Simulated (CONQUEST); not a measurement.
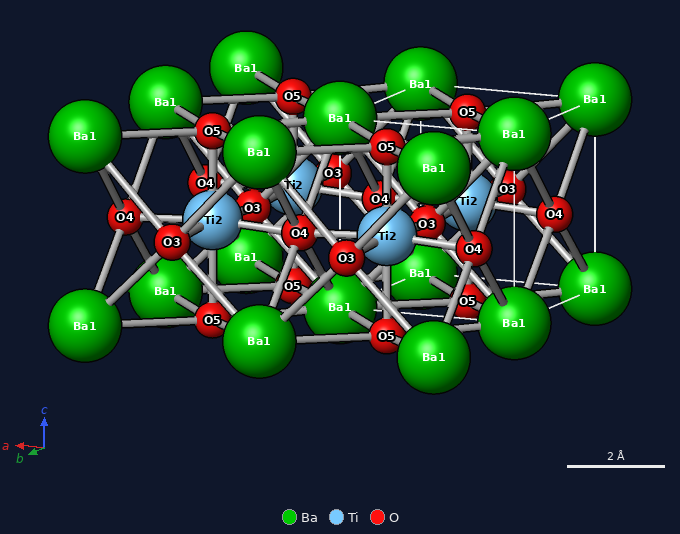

Figure 1. The input geometry (ball-and-stick view of the cell of the calculation, repeated 2 × 2 × 1, seen at an oblique angle; atoms are numbered from 1 in the order of the input).

**BaTiO3: single-point calculation at one volume of an equation of state**

BaTiO3 (5 atoms in the cell), computed with Kohn-Sham DFT of a periodic cell, PBE, PseudoDojo NC PBE, no spin polarisation (CONQUEST 1.3).

The structure derives from an entry of the Crystallography Open Database. It belongs to a series of runs on one base structure; here: volume scaled by 1.0.

**What the program printed**
```
Simulation cell dimensions:     7.5585 a0 x     7.5585 a0 x     7.5929 a0

      Atomic coordinates (a0)
         Atom         X         Y         Z  Species
            1    0.0000    0.0000    0.0000        1
            2    3.7793    3.7793    3.8724        2
            3    3.7793    0.0000    3.6674        3
            4    0.0000    3.7793    3.6674        3
            5    3.7793    3.7793    7.4487        3

         Monkhorst-Pack mesh:   7 x   7 x   7 gamma-centred
        This calculation includes non-local pseudopotentials,
         with a maximum core radius of     10.78210748

    Job title: BaTiO3
    Job to be run: static calculation

    Ground state search:
      Support functions represented with PAO basis
      1:1 PAO to SF mapping
      Non-spin-polarised electrons
      Solving for the K matrix using diagonalisation
      Using Fermi-Dirac smearing

    Integration grid size:     48 x   48 x   48

    Integration grid spacing:  0.157 a0 x 0.157 a0 x 0.158 a0

    Number of species:  3
    --------------------------------------------------------
    |   #  mass (au)  Charge (e)  SF Rad (a0)  NSF  Label  |
    --------------------------------------------------------
    |   1    137.330      10.000       11.073    6  Ba     |
    |   2     47.880      12.000        8.542   16  Ti     |
    |   3     16.000       6.000        5.220    8  O      |
    --------------------------------------------------------
          SCF tolerance:                 0.00000100
          SCF iterations:               100

    The functional used will be GGA PBE96

           radial cut-off to be used is taken to be max PAO cut-off radius for this species:   10.782107

           greatest ang. mom. for making density from PAOs:  1

           radial cut-off to be used is taken to be max PAO cut-off radius for this species:    8.226919

           greatest ang. mom. for making density from PAOs:  2

           radial cut-off to be used is taken to be max PAO cut-off radius for this species:    4.914330

           greatest ang. mom. for making density from PAOs:  1
    Minimum blocs/proc is     1728. Maximum blocs/proc is     1728
    set_atom_dens: In set_atomic_density, electrons :      40.000000000000
 matrix_size & matrix_size_padH =           46          46

    Screened ion int: energy:    -102.932397677639 Ha

    new_SC_potl: Starting.  Tolerance:  0.10000E-05

    PulayMixSC: Starting Pulay mixing, A_up =  0.500 A_dn =  0.500
    PulayMixSC: Spin non-polarised calculation.
          Harris-Foulkes Energy            :      -137.518212698272691 Ha
          (TS=0 as O(N) or entropic contribution is negligible)
          DFT Total Energy                 :      -136.757515213373665 Ha
          Total number of electrons        :        39.999999999999950
    PulayMixSC: Pulay iteration     1 residual:              0.99211E-02
          Harris-Foulkes Energy            :      -137.570744128820706 Ha
          GroundState Energy (E-(1/2)TS)   :      -137.571520179884260 Ha
          Free Energy (E-TS)               :      -137.572296230947813 Ha
          DFT Total Energy                 :      -134.450368547384642 Ha
          Total number of electrons        :        40.000005576259362
    PulayMixSC: Pulay iteration     2 residual:              0.18865E-01
          Harris-Foulkes Energy            :      -137.339196231248934 Ha
          (TS=0 as O(N) or entropic contribution is negligible)
          DFT Total Energy                 :      -137.157398217015782 Ha
          Total number of electrons        :        40.000003082723232
    PulayMixSC: Pulay iteration     3 residual:              0.43340E-02
          Harris-Foulkes Energy            :      -137.302532180596984 Ha
          (TS=0 as O(N) or entropic contribution is negligible)
          DFT Total Energy                 :      -137.238946166708246 Ha
          Total number of electrons        :        40.000004072494903
    PulayMixSC: Pulay iteration     4 residual:              0.26290E-02
          Harris-Foulkes Energy            :      -137.287434944978287 Ha
          (TS=0 as O(N) or entropic contribution is negligible)
          DFT Total Energy                 :      -137.277070367174190 Ha
          Total number of electrons        :        40.000004068169915
    PulayMixSC: Pulay iteration     5 residual:              0.10459E-02
          Harris-Foulkes Energy            :      -137.285480312006456 Ha
          (TS=0 as O(N) or entropic contribution is negligible)
          DFT Total Energy                 :      -137.285335242524411 Ha
          Total number of electrons        :        40.000003542568621
    PulayMixSC: Pulay iteration     6 residual:              0.14618E-03
          Harris-Foulkes Energy            :      -137.285457656227379 Ha
          (TS=0 as O(N) or entropic contribution is negligible)
          DFT Total Energy                 :      -137.285404129347171 Ha
          Total number of electrons        :        40.000003539450312
    PulayMixSC: Pulay iteration     7 residual:              0.91747E-04
          Harris-Foulkes Energy            :      -137.285452283693587 Ha
          (TS=0 as O(N) or entropic contribution is negligible)
          DFT Total Energy                 :      -137.285420143782545 Ha
          Total number of electrons        :        40.000003507585944
    PulayMixSC: Pulay iteration     8 residual:              0.56903E-04
          Harris-Foulkes Energy            :      -137.285445481672895 Ha
          (TS=0 as O(N) or entropic contribution is negligible)
          DFT Total Energy                 :      -137.285445425356329 Ha
          Total number of electrons        :        40.000003484505463
    PulayMixSC: Pulay iteration     9 residual:              0.33216E-05
          Harris-Foulkes Energy            :      -137.285445452767476 Ha
          (TS=0 as O(N) or entropic contribution is negligible)
          DFT Total Energy                 :      -137.285445450457047 Ha
          Total number of electrons        :        40.000003477845517
    PulayMixSC: Pulay iteration    10 residual:              0.87859E-06
    PulayMixSC: Reached SCF tolerance of  0.87859E-06 after     10 iterations
      | Number of electrons      =        40.000003
      |* band energy as 2Tr[K.H] =       -34.693311936954771 Ha
      |  screened ion-ion energy =      -102.932397677638903 Ha
      |  Ha correction           =        -0.745979254671017 Ha
      |  XC correction           =         1.086260654323341 Ha
      |* Harris-Foulkes energy   =      -137.285445452767476 Ha
      |* DFT total energy        =      -137.285445450457047 Ha
      |  estimated accuracy      =        -0.000000002310429 Ha

    force: Forces on atoms (Ha/a0)
    force:  Atom   X              Y              Z
    force:     1  -0.0000000000  -0.0000000000  -0.0027990211
    force:     2   0.0000000000  -0.0000000000  -0.0017826558
    force:     3   0.0000000000  -0.0000000000   0.0033589649
    force:     4  -0.0000000000  -0.0000000000   0.0033589649
    force:     5   0.0000000000   0.0000000000  -0.0027985054

    force: Maximum force :        0.00335896(Ha/a0) on atom         3 in z direction
    force: Force Residual:        0.00287782 Ha/a0
    force: Total stress:         -3.45005405     0.00000000     0.00000000 GPa
                             0.00000000    -3.45005405     0.00000000
                             0.00000000     0.00000000    -5.02105904
    force: Average pressure:      3.97372238 GPa

    force: Finished force
    get_E_and_F: Change in energy during last step of electronic optimisation:  0.28905E-07

    BIBLIOGRAPHY: Please consider citing the following references in the conquest.bib file

    CONQUEST:         Bowler2002pt, Miyazaki2004, Nakata2020
    Basis:            Bowler2019
    DM:               Bowler:2006xr
    Pseudopotentials: Hamann2013, Bowler2019
    XC functional:    Perdew1996
```

**File coords.dat**
```
    7.5585265533     0.0000000000     0.0000000000
    0.0000000000     7.5585265533     0.0000000000
    0.0000000000     0.0000000000     7.5929195687
5
  0.0000000000   0.0000000000   0.0000000000 1 T T T
  0.5000000000   0.5000000000   0.5100000000 2 T T T
  0.5000000000   0.0000000000   0.4830000000 3 T T T
  0.0000000000   0.5000000000   0.4830000000 3 T T T
  0.5000000000   0.5000000000   0.9810000000 3 T T T
```

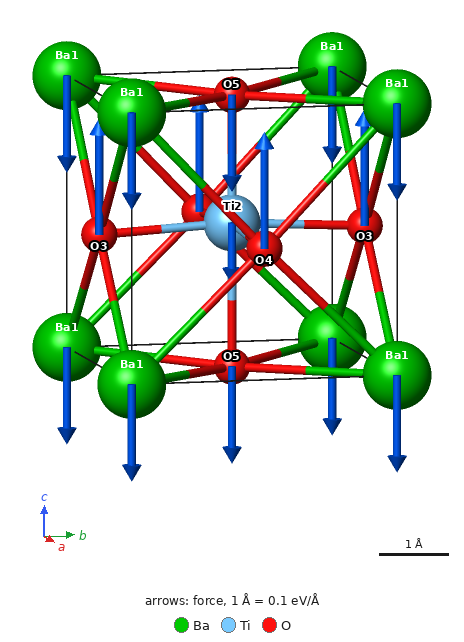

Figure 2. Forces on the atoms as blue arrows (ball-and-stick view of the cell of the calculation, seen slightly off an axis; atoms are numbered from 1 in the order of the input). The largest act on O3, O4 (0.17 eV/Å); Ba1 (0.14 eV/Å); O5 (0.14 eV/Å); Ti2 (0.09 eV/Å). The geometry is not a stationary point of this energy.

The run was set up as follows.

**Input file**
```
IO.Title BaTiO3
IO.Coordinates coords.dat
IO.FractionalAtomicCoords T
IO.Iprint 2
IO.Iprint_init 1
General.NumberOfSpecies 3
General.PseudopotentialType hamann
AtomMove.TypeOfRun static
AtomMove.FullStress T
Grid.PointsAlongX 48
Grid.PointsAlongY 48
Grid.PointsAlongZ 48
DM.SolutionMethod diagon
Diag.MPMesh T
Diag.GammaCentred T
Diag.MPMeshX 7
Diag.MPMeshY 7
Diag.MPMeshZ 7
Diag.kT 0.00183747
minE.SCTolerance 1e-6
SC.MaxIters 100
IO.AtomChargeOutput T
%block ChemicalSpeciesLabel
1 137.330 Ba
2 47.880 Ti
3 16.000 O
%endblock
```

Command:
```bash
Conquest
```

**Results in brief**

| quantity | value |
| --- | --- |
| outcome | converged |
| space group (tolerance 0.01 Å) | P4mm (99) |
| electrons treated | 40 |
| free energy | −3735.7273 eV |
| Fermi energy | −8.873 eV |
| gap on the k-point mesh | 1.79 eV |
| pressure | 3.97 GPa |
| largest force (length of the vector) | 0.173 eV/Å |
| hardware | 1 thread of Intel Xeon @ 2.90GHz (Ice Lake), 16 GiB of memory available, shared host |
| wall time | 3.4 min |
| peak memory | 0.91 GiB |

**Notes**

Points of doubt noted for this run: small atomic basis.
